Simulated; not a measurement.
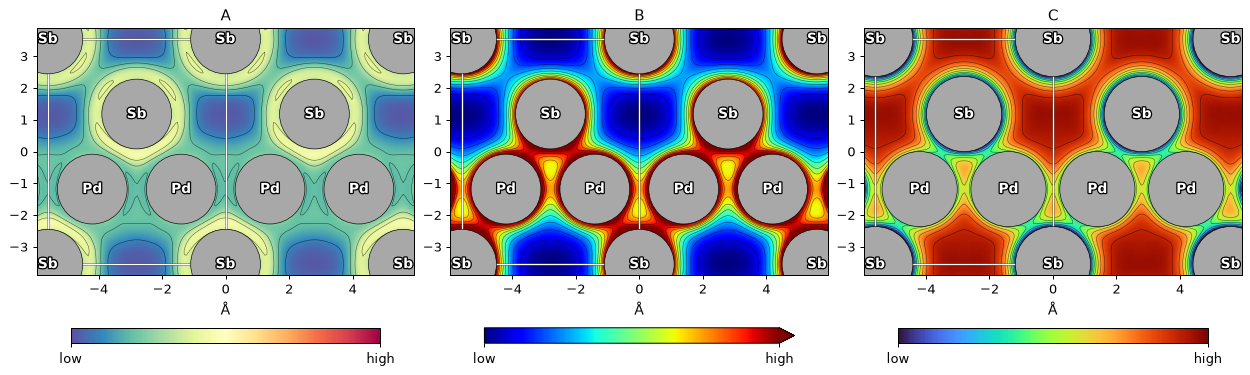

SbPd: 3 fields on the (110) plane of the conventional cell, with unlabelled colour scales. Grey discs cover the atomic cores.

Space group P6₃/mmc.

Method: Kohn-Sham DFT of a periodic cell, PBE with D3(BJ), built-in PAW.

### Match the panels to the quantities (electron localisation function, electrostatic potential energy of an electron and valence pseudo-density).

Panel A: electron localisation function. Panel B: valence pseudo-density. Panel C: electrostatic potential energy of an electron (low next to the atoms, rising into the space between them). From the grid: Sb–Pd (2.75 Å): ρ is about 0.35 e/Å³ halfway; the ELF is about 0.40 at the midpoint; no localised pair shows between them. Pd–Pd (2.80 Å): ρ at the midpoint is about 0.29 e/Å³; the ELF is about 0.20 at the midpoint; no shared electron pair shows on this line.

Time and hardware: the PBE+D3(BJ) cell relaxation behind this (4 atoms in its input) took 11 s of wall time on 2 threads of Arm Neoverse V1, with a peak memory of 0.41 GiB. The host was shared, and the program was a development build.
